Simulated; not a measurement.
A series of calculations on ZnCdS$_{2}$ and related structures

### Relaxation

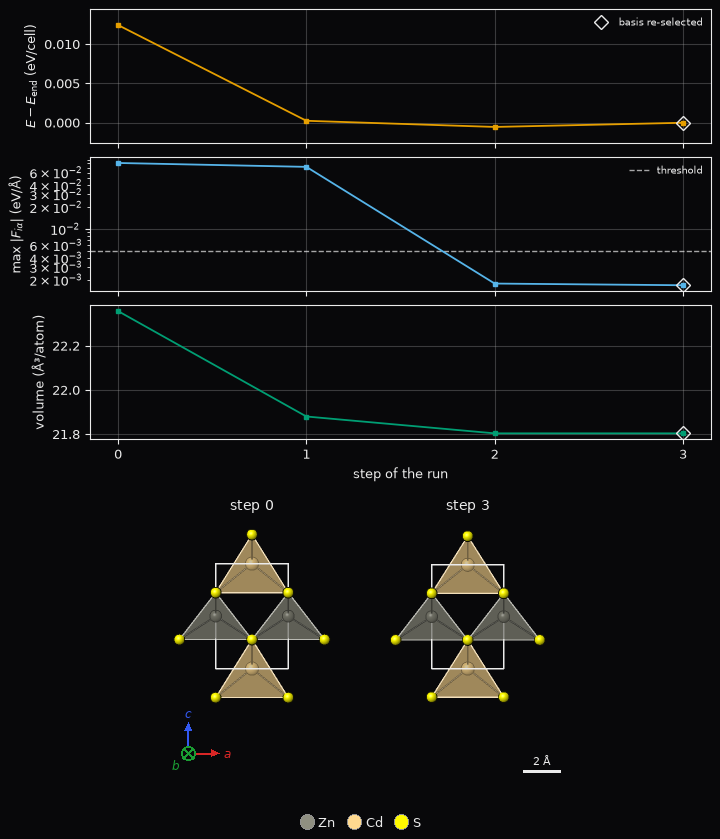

First and last geometry of a relaxation of crystalline ZnCdS₂ (set up in P-4m2), with the history of the run. Style: polyhedral. Shown: the cell of the calculation, along the b axis.

Level of theory: DFT PBEsol, scalar-relativistic, plane waves, PAW.

Input file:
```yaml
crystal:
  lattice:
    - [3.95435425, 0.0, 0.0]
    - [0.0, 3.95435425, 0.0]
    - [0.0, 0.0, 5.71911689]
  atoms:
    - { symbol: Zn, position: [0.0, 0.0, 0.5] }
    - { symbol: Cd, position: [0.5, 0.5, 0.0] }
    - { symbol: S, position: [0.5, 0.0, 0.27642094] }
    - { symbol: S, position: [0.0, 0.5, 0.72357906] }
basis:
  ecutwfc: 420
kpoints:
  mp_grid: { grid: [8, 8, 6] }
hamiltonian:
  xc: pbesol
scf:
  occupations: { method: gaussian, width: 0.02 }
output:
  forces: true
  stress: true
  eigenvalues: true
relax:
  adjacent_minimum: "off"
  f_tol: 0.005
  max_steps: 80
  cell: { stress_tol: 0.05 }
```

Launched with:
```bash
dft run input.yaml --threads 4 --pin off --max-ram 9216MiB --backend cpu --events-out ev --progress --plain --runs-dir out
```

> Did the run converge, and what did it change?

It converged. The largest moves relative to the cell, 0.006 Å, are those of S3 and S4. S3 goes along −c. Zn and Cd stay in place. The drawn cell changes as follows: a = b 3.954 → 3.927 Å (−0.7 %), c 5.719 → 5.656 Å (−1.1 %); the volume changes by −2.5 %. Near-neighbour distances that change, for instance: Cd2–S3 2.531 → 2.506 Å, Zn1–S3 2.355 → 2.339 Å. The space group stays P-4m2 (No. 115). The energy falls by 12.4 meV per cell of the calculation in 2 accepted moves (3 points after the start). Largest force component: 0.081 eV/Å at the start, 0.0017 eV/Å at the end. Pressure: −1.66 GPa at the start and 0.00 GPa at the end. At 1 point the geometry stayed and the basis and grid were re-selected for the new cell (energy shift of 0.5 meV per cell of the calculation at most each time). The run took about 60 core-seconds on a shared host.

### Relaxation

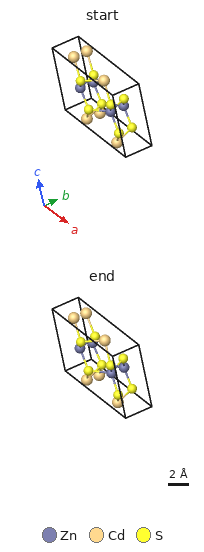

The structure of a defect cell of composition Zn4Cd3S8 (cell charge −2) before (top) and after (bottom) a relaxation, at one scale.

The picture is a ball-and-stick view of the cell of the calculation, seen slightly off an axis.

Case: Cd vacancy, atoms relaxed.

The calculation used DFT PBEsol, scalar-relativistic, plane waves, PAW.

The input:
```yaml
crystal:
  lattice:
    - [0.0, 7.8540179452, 0.0]
    - [7.8540179452, 0.0, 0.0]
    - [-3.9270089726, -3.9270089726, -5.6555102909]
  atoms:
    - { symbol: Zn, position: [0.75, 0.75, 0.5] }
    - { symbol: Zn, position: [0.25, 0.75, 0.5] }
    - { symbol: Zn, position: [0.75, 0.25, 0.5] }
    - { symbol: Zn, position: [0.25, 0.25, 0.5] }
    - { symbol: Cd, position: [0.25, 0.75, 0.0] }
    - { symbol: Cd, position: [0.75, 0.25, 0.0] }
    - { symbol: Cd, position: [0.25, 0.25, 0.0] }
    - { symbol: S, position: [0.8623238301, 0.1123238301, 0.7246476601] }
    - { symbol: S, position: [0.3623238301, 0.1123238301, 0.7246476601] }
    - { symbol: S, position: [0.8623238301, 0.6123238301, 0.7246476601] }
    - { symbol: S, position: [0.3623238301, 0.6123238301, 0.7246476601] }
    - { symbol: S, position: [0.8876761699, 0.6376761699, 0.2753523399] }
    - { symbol: S, position: [0.3876761699, 0.6376761699, 0.2753523399] }
    - { symbol: S, position: [0.8876761699, 0.1376761699, 0.2753523399] }
    - { symbol: S, position: [0.3876761699, 0.1376761699, 0.2753523399] }
total_charge: -2
basis:
  ecutwfc: 420
kpoints:
  mp_grid: { grid: [4, 4, 4] }
hamiltonian:
  xc: pbesol
scf:
  occupations: { method: gaussian, width: 0.05 }
output:
  forces: true
  stress: true
  eigenvalues: true
  write_density: true
  write_potential: true
  elf: true
  volumetric_format: npy
relax:
  adjacent_minimum: "off"
  f_tol: 0.02
  max_steps: 50
```

Launched with:
```bash
dft run input.yaml --threads 4 --pin off --max-ram 9216MiB --backend cpu --events-out ev --progress --plain --runs-dir out
```

Q: Summarise the run.

A: The energy falls by 0.511 eV per cell of the calculation in 4 geometry steps. Largest force component: 0.78 eV/Å at the start, 0.0079 eV/Å at the end. The largest moves, 0.15 Å, are those of Cd5, Cd6, S10, S11, S12 and S14. Cd5 goes along [−1 −1 −2]. By element the largest moves are Cd 0.15 Å, S 0.15 Å, Zn 0.13 Å. The lattice vectors keep their values. Among the contacts that change: Zn1–S13 2.339 → 2.423 Å, Cd5–S13 2.506 → 2.573 Å, Zn1–S10 2.339 → 2.309 Å, Cd7–S13 2.506 → 2.523 Å. Among the angles between lasting bonds that change: S11–Zn2–S12 107.2° → 119.4°, S10–Cd5–S11 103.2° → 114.5°, Zn3–S14–Cd6 109.7° → 103.3°. The run took roughly 4 core-minutes on a shared host.

Limits of the set-up: the periodic images lie only 7.9 Å apart, so the values are limited by the cell's size; the cell is charged, on a uniform background, and energies carry no finite-size correction.

### Vacancy jump

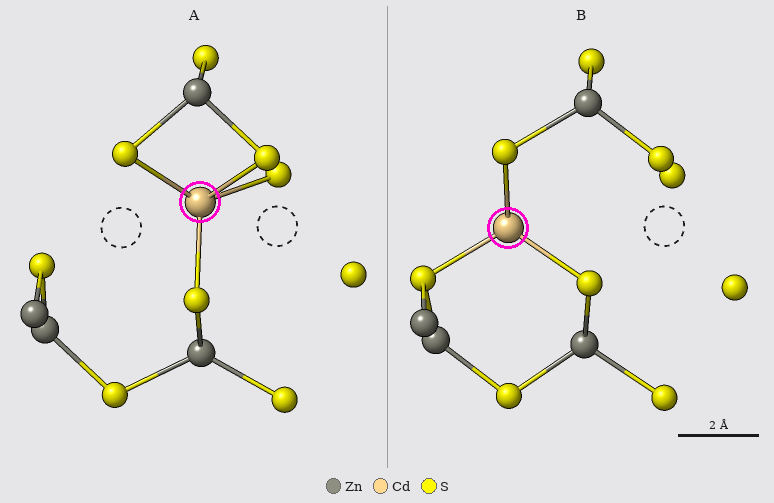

A vacancy jump of cadmium in ZnCdS2 (P-4m2 phase), in a cell of charge −2 (on a uniform background) with 15 atoms, whose images lie 7.9 Å apart. One frame is the relaxed vacancy; in the other the neighbouring Cd atom (ringed) was set half-way along its jump of 3.93 Å and all atoms were relaxed in the symmetry of that start. Dashed circles mark empty sites. Style: ball-and-stick. Shown: the slice 3.8 Å thick through the jump, out to 5.2 Å from its middle, across the jump.

Computed with DFT PBEsol, scalar-relativistic, plane waves, PAW. Set-up: plane-wave cutoff 420 eV; k-point mesh 4 × 4 × 4; occupations gaussian; smearing width 0.05 eV; no spin polarisation; atoms relaxed in a fixed cell; force threshold 0.02 eV/Å.

**Which frame is the half-way one, and how far apart are the two in energy?**

Frame A is the half-way start after relaxation. It lies 1.01 eV above the relaxed vacancy. The atom stays half-way, bowed 0.54 Å off the straight line. The symmetry of the start was kept and can hold it there, so for a path with one hump at the middle this is the barrier or an upper bound to it. There it has 5 S as nearest neighbours, the closest at 2.47 Å. The gap on the mesh is 1.34 eV with the relaxed vacancy and 0.21 eV half-way.

Limits of the set-up: the periodic images lie only 7.9 Å apart, so the values are limited by the cell's size; the cell is charged, on a uniform background, and energies carry no finite-size correction.
